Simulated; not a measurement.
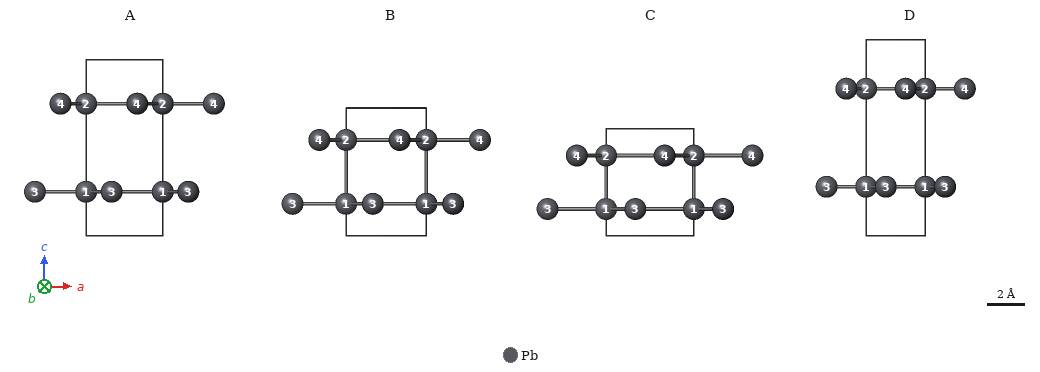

4 geometries from one relaxation of solid Pb (a generated structure, set up in P6_3/mmc) (coarse preliminary run), in shuffled order. Style: ball-and-stick. Shown: the cell of the calculation, along the b axis.

Case: C → Pb on all its sites, cell and atoms relaxed.

The calculation used DFT r2SCAN, scalar-relativistic, plane waves, PAW. Settings: plane-wave cutoff 500 eV; k-point mesh 6 × 6 × 2; occupations gaussian; smearing width 0.1 eV; no spin polarisation; cell and atoms relaxed; force threshold 0.05 eV/Å; at most 60 steps.

**Order the frames from highest to lowest energy.**

D, A, B, C. They are steps 0, 6, 11, 19, at +26.589 eV per cell of the calculation, +1.774 eV per cell of the calculation, +0.750 eV per cell of the calculation relative to the last. No atom moves by more than 0.005 Å relative to the cell. The volume changes by +19.7 %, with a = b 3.742 → 5.545 Å (+48.2 %), c 10.722 → 5.846 Å (−45.5 %). Near-neighbour distances that change, for instance: Pb1–Pb2 5.361 → 2.923 Å, Pb1–Pb3 2.161 → 3.201 Å. New near contacts form, among them: Pb1–Pb2 (5.36 → 2.92 Å). The space group stays P6_3/mmc (No. 194). The energy falls by 26.589 eV per cell of the calculation in 17 accepted moves (19 points after the start). All forces vanish by symmetry, so only the cell relaxes. Pressure: 102.26 GPa at the start and −0.27 GPa at the end. The SCF was repeated twice at an unchanged geometry on a basis and grid sized afresh for the cell, which shifted the energy by 0.310 eV per cell of the calculation at most.

The r2SCAN cell relaxation behind this (4 atoms in its input) took 6.3 min on one thread of Arm Neoverse N1, with a peak memory of 0.81 GiB. The command was `dft run input.yaml --threads 1 --pin off --max-ram 2560MiB --backend cpu --events-out ev --progress --plain --runs-dir out`. The host was shared, so the time is rough. The program was a development build.
